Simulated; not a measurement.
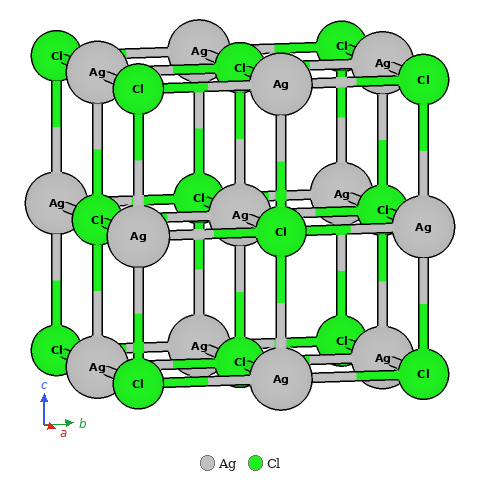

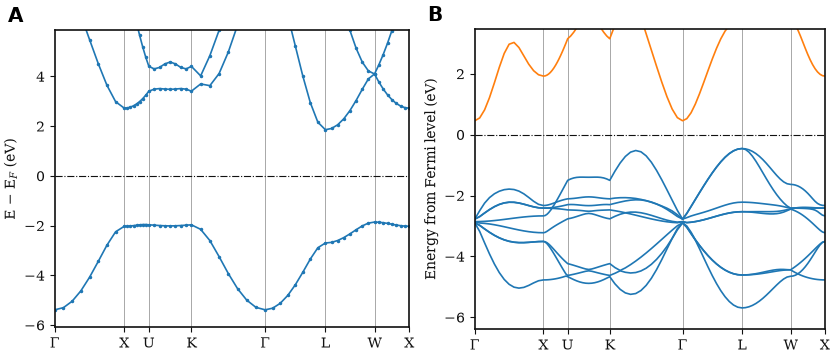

The first picture shows a structure, the second two computed band structures of different materials (energies from the Fermi level, put mid-gap where there is a gap). The structure was calculated with DFT, PBE, all-electron LAPW, scalar-relativistic, no spin polarisation.

Question: Which plot belongs to the structure shown?

Answer: B. The structure is AgCl, space group Fm-3m (No. 225), 2 atoms in the cell, and the calculation gives a gap of 0.9 eV. The other plot: A is NaH, space group Fm-3m, 2 atoms in the cell (PBE, gap 3.7 eV).

Timing: of two timed runs behind this (inputs of 2 atoms), the shorter took 4.3 s of wall time and the longer 11 s, on one thread of Arm Neoverse V1 or Arm Neoverse V2. The hosts were shared, and the program was a development build.
